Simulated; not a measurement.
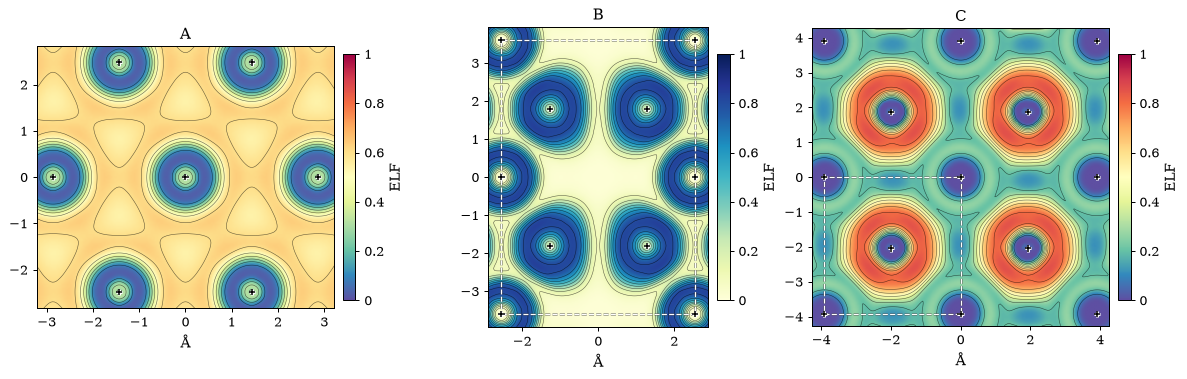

The electron localisation function of 3 systems, each on a plane through atoms (crosses mark nuclei in the plane).

Computed with an electronic-structure code, Kohn-Sham DFT of a periodic cell, PBE, built-in PAW.

System 1: InP, the (110) plane of the conventional cell. Space group P1; a structure from a database of computed crystals, not necessarily the ambient phase; changed on purpose from its base cell (atoms moved at random by about 0.05 A).

```
In P
1.0
    -2.76883    0.00000   -2.76883
    -2.76883    2.76883    0.00000
     0.00000    2.76883   -2.76883
In P
1 1
Direct
  0.00690 0.98367 0.00587
  0.49566 0.51503 0.48772
```

System 2: ZrO2, the (011) plane of the conventional cell. Space group Fm-3m; a cell that goes back to a database of computed crystals (as listed there, or changed since), not necessarily the ambient phase; computed pressure about 4 GPa in this cell.

```
CELL_PARAMETERS angstrom
5.09015 0.00000 0.00000
0.00000 5.09015 0.00000
0.00000 0.00000 5.09015
ATOMIC_POSITIONS crystal
Zr 0.00000 0.00000 0.00000
Zr 0.50000 0.50000 0.00000
Zr 0.50000 0.00000 0.50000
Zr 0.00000 0.50000 0.50000
O 0.75000 0.25000 0.25000
O 0.25000 0.75000 0.25000
O 0.25000 0.25000 0.75000
O 0.75000 0.75000 0.75000
O 0.25000 0.25000 0.25000
O 0.75000 0.75000 0.25000
O 0.75000 0.25000 0.75000
O 0.25000 0.75000 0.75000
```

System 3: Al, the (111) plane of the conventional cell. Space group Fm-3m.

```yaml
crystal:
  lattice:
    - [4.04961, 0.00000, 0.00000]
    - [0.00000, 4.04961, 0.00000]
    - [0.00000, 0.00000, 4.04961]
  atoms:
    - { symbol: Al, position: [0.00000, 0.00000, 0.00000] }
    - { symbol: Al, position: [0.50000, 0.50000, 0.00000] }
    - { symbol: Al, position: [0.50000, 0.00000, 0.50000] }
    - { symbol: Al, position: [0.00000, 0.50000, 0.50000] }
```

### Match each panel to its system.

Panel A is system 3, Al: the plane holds Al. Al–Al (2.86 Å): the ELF peaks at about 0.65 between the atoms. Panel B is system 2, ZrO2: the plane holds Zr and O. Zr–O (2.20 Å): the ELF peaks at about 0.85 in the valence shell of O, 0.6 Å from its nucleus, and drops to about 0.20 between the two atoms; no shared electron pair shows on this line. Panel C is system 1, InP: the plane holds In and P. In–P (2.69 Å): the ELF peaks at about 0.85 in the valence shell of P, 0.9 Å from its nucleus, and is about 0.50 at the midpoint.

Run times: 3 timed runs behind this (PBE single point) needed 0.29 to 8.9 s of wall time each, on 2 threads of various AMD EPYC and Intel Xeon processors. Launch command of the longest: `dft run input.yaml --threads 2 --pin off --max-ram 5120MiB --backend cpu --events-out ev --progress --plain --runs-dir out`. The hosts were shared, and the program was a development build.
